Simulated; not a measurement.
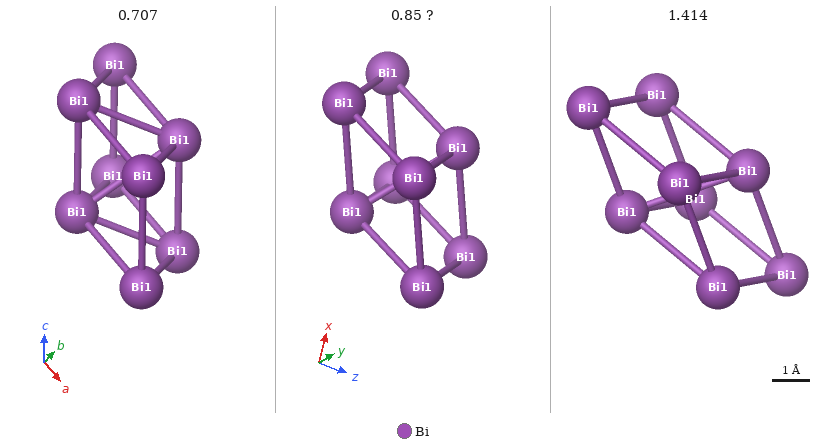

A scan of solid Bi (Im-3m): the ratio of the cell's length along z to its lengths across, counted as 1 for the reference, is changed at fixed volume (a tetragonal or Bain path), with the atoms kept at their fractional coordinates. x, y and z are the Cartesian axes of the input. The picture is a ball-and-stick view of the cell of the calculation, seen slightly off an axis.

Computed with DFT PBE+D3(BJ), scalar-relativistic, plane waves, PAW. Set-up: plane-wave cutoff 420 eV; k-point mesh 18 × 18 × 18; occupations gaussian; smearing width 0.15 eV; no spin polarisation. Energies (free energies at the smearing named) are counted from the cell as listed in its source, which wasn't relaxed.

```json
{"axial ratio over its reference value": "0.707", "energy change (meV/atom)": "92.5"}
{"axial ratio over its reference value": "0.780", "energy change (meV/atom)": "23.9"}
{"axial ratio over its reference value": "0.850", "energy change (meV/atom)": "?"}
{"axial ratio over its reference value": "1.000", "energy change (meV/atom)": "0.0"}
{"axial ratio over its reference value": "1.200", "energy change (meV/atom)": "27.1"}
{"axial ratio over its reference value": "1.414", "energy change (meV/atom)": "53.2"}
```

Q: One row is withheld. What is its energy?

A: A straight line between the two neighbours gives 16.3 meV/atom. A cubic through the four nearest rows (0.707, 0.780, 1.000, 1.200) gives, with Lagrange weights, (−0.3485)(92.5) + (1.1130)(23.9) + (0.2718)(0.0) + (−0.0363)(27.1) = −6.6 meV/atom. The calculation gives 10.6 meV/atom, so the cubic is 17.2 meV/atom too low and the straight line 5.7 meV/atom too high, as the curve bends upwards here. The cubic misses by much of the step between rows, so the curve changes faster here than four points can follow.

The whole profile:

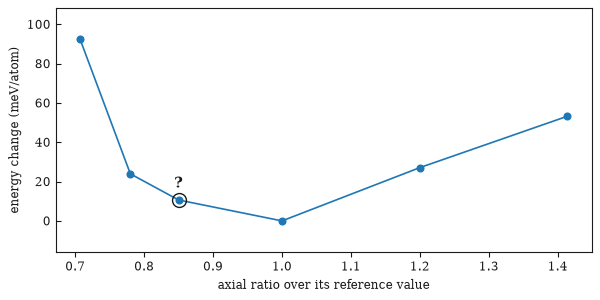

Timing: 6 of the runs behind this (PBE+D3(BJ) single point) took 1.9 to 4.7 s of wall time each (median 4.5 s), on one thread (processor not recorded). The program was a development build.
